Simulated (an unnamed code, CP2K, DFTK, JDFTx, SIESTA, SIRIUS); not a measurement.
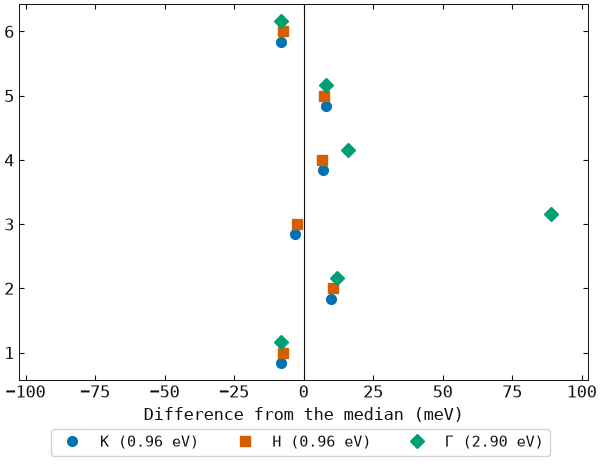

Lowest conduction level at each named k point, counted from the valence-band top at Γ, for MoTe₂, space group P6_3/mmc, 6 atoms in the cell; a = 3.518 Å, c = 13.974 Å (hexagonal axes). Six programs ran PBEsol (no spin polarisation, no spin-orbit coupling) on the same cell and 9×9×2 k mesh. The plot shows each result less the median of the plane-wave and all-electron runs, which the legend gives. The smallest gap over all k points computed is less than these values: 0.76 eV in SIRIUS LAPW, from the valence top at Γ to the conduction bottom at (0.222, 0.222, 0) in reduced coordinates.

### The programs are the unnamed code, CP2K, DFTK, JDFTx, SIESTA and SIRIUS LAPW. Which number lies farthest out, and which program is it likely to be?

Number 3, off by +89 meV at Γ; it is SIESTA (local basis). The numbers: 1 JDFTx; 2 the unnamed code; 3 SIESTA; 4 CP2K; 5 SIRIUS LAPW; 6 DFTK.

The plane-wave and all-electron programs (SIRIUS LAPW, DFTK, the unnamed code and JDFTx) agree within 20 meV at these points; some share their pseudopotentials, which pulls the median their way; their potentials differ as well, also in the shells treated as valence.

| program | kind | valence electrons | K (eV) | H (eV) | Γ (eV) |
| --- | --- | --- | --- | --- | --- |
| JDFTx | plane waves | 92 | 0.947 | 0.954 | 2.887 |
| unnamed code | plane waves | 124 | 0.965 | 0.972 | 2.907 |
| SIESTA | local basis | 92 | 0.952 | 0.959 | 2.984 |
| CP2K | local basis | 52 | 0.962 | 0.968 | 2.911 |
| SIRIUS LAPW | all-electron | – | 0.963 | 0.969 | 2.903 |
| DFTK | plane waves | 92 | 0.947 | 0.954 | 2.887 |

Settings. PseudoDojo-SR-PBEsol-0.4.1-standard with smoothed tails, 1088 eV cutoff, Fermi-Dirac smearing of 0.05 eV (JDFTx). PseudoDojo stringent (PBEsol files), 1388 eV cutoff, Fermi-Dirac smearing of 0.05 eV (unnamed code). PseudoDojo 0.4 standard (PBEsol files), Fermi-Dirac smearing of 0.05 eV (SIESTA 5.4.2). POTENTIAL_UZH Te GTH-PBE-q6, Mo GTH-PBE-q14; TZVP-MOLOPT-PBE-GTH basis, Fermi-Dirac smearing of 0.05 eV (CP2K). all-electron FP-LAPW, Fermi-Dirac smearing of 0.05 eV (SIRIUS 7.12.0). dojo.nc.sr.pbesol.v0_4_1.standard.upf (PBEsol), 1088 eV cutoff, Fermi-Dirac smearing of 0.05 eV (DFTK).

Spin-orbit coupling is left out, which matters for Te and Mo. LDA, GGA and most meta-GGA functionals understate gaps. SIESTA and CP2K: the basis of atomic orbitals isn't converged, which shifts gaps and empty levels. CP2K: the potentials were made for another functional.

Wall times with 6 atoms in the input: PBEsol band structure in the unnamed code, 2.1 min on 2 threads. Time covers all that its run computed. The hosts were shared, so the times are rough. The unnamed code was a development build.
